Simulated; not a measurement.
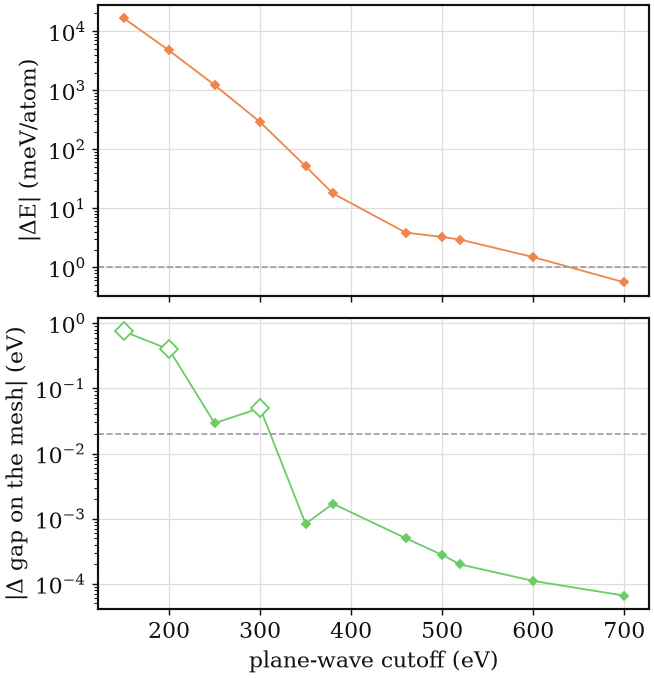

Scan of the plane-wave cutoff (density cutoff scaled with it).
- system: BaTiO3 (Amm2, 5 atoms in the cell)
- method: unnamed code, DFT r2SCAN, scalar-relativistic, plane waves, PAW; 8×8×8 k-mesh, Gaussian smearing of 0.02 eV
ΔE is the free energy less its value at the largest setting, 850 eV.
Dashed lines or grey bands mark the tolerance: 1 meV/atom and 0.02 eV.
On logarithmic panels, open markers lie below the reference value and filled ones above.
The atoms sit off their equilibrium sites.
Values: 150 eV, 200 eV, 250 eV, 300 eV, 350 eV, 380 eV, 460 eV, 500 eV, 520 eV, 600 eV, 700 eV and 850 eV.

What is enough for the free energy to 1 meV/atom?

Answer. The free energy is within 1 meV/atom of the largest setting's value from 700 eV on. It is off by 17000 meV/atom at 150 eV, 18 meV/atom at 380 eV and 1.5 meV/atom at 600 eV (always above it). The smaller bases give higher energies, which fall towards the limit as the basis grows.

How does the gap on the mesh behave (tolerance 0.02 eV)?

Answer. The gap on the mesh is within 0.02 eV of the largest setting's value from 350 eV on. It is off by 0.75 eV at 150 eV, 0.029 eV at 250 eV and 0.05 eV at 300 eV.

Timing: 12 timed runs behind this (r2SCAN single point; inputs of 5 atoms) took 21 s to 2.9 min of wall time each (median 56 s), on one thread of Intel Xeon at 2.5 GHz (Skylake/Cascade Lake). Launch command: `dft run input.yaml --threads 1 --pin off --max-ram 2560MiB --backend cpu --events-out ev --progress --plain --runs-dir out`. The hosts were shared with other jobs. The program was a development build.
